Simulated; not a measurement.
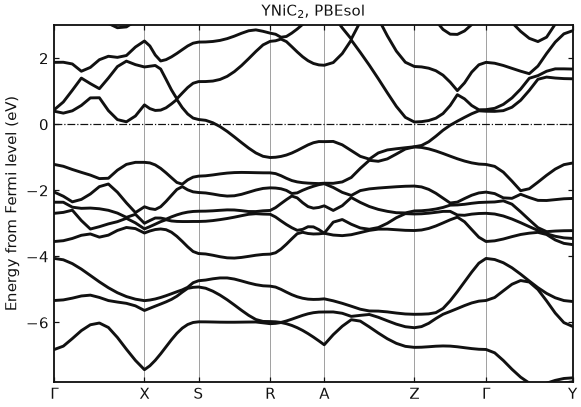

Band structure. Energies are counted from the Fermi level. The path runs straight from each named point to the next.

System: YNiC2, space group Amm2 (No. 38), 4 atoms in the primitive cell.

```
Y Ni C
1.0
     3.61052    0.00000    0.00000
     0.00000    2.24280    2.99123
     0.00000   -2.24280    2.99123
Y Ni C
1 1 2
Cartesian
  0.0000 0.0000 0.0188
  1.8053 0.0000 3.6698
  1.8053 -0.6846 1.8140
  1.8053 0.6846 1.8140
```

PBEsol, all-electron LAPW, collinear spin, ferromagnetic start that ends with little or no moment, no spin-orbit coupling, 7×8×8 k mesh, Fermi-Dirac smearing of 0.05 eV.

### Does this material conduct, going by its bands?

A metal: bands cross the Fermi level along this path.

### Which levels at X lie nearest to the Fermi level?

At X the nearest levels lie 1.15 eV below and 0.59 eV above the Fermi level.

The cell is at −4 GPa in this functional. The cell is a database's computed one. Bands are joined in order of energy, so crossings between the computed points show as kinks or gaps. In reduced coordinates of the cell that was run, X is (0, 0.391, −0.391), S is (0, 0, −0.5), R is (−0.5, 0, −0.5), A is (−0.5, 0.391, −0.391), Z is (−0.5, 0, 0) and Y is (0, −0.5, −0.5).

Time and hardware: the PBEsol band structure behind this (4 atoms in its input) took 2 min of wall time on 4 threads of Arm Neoverse V1, with a peak memory of 1 GiB. Launch command: `dft run input.yaml --threads 4 --pin off --max-ram 12288MiB --backend cpu --events-out ev --progress --plain --runs-dir out`. The host was shared with other jobs. The program was a development build.
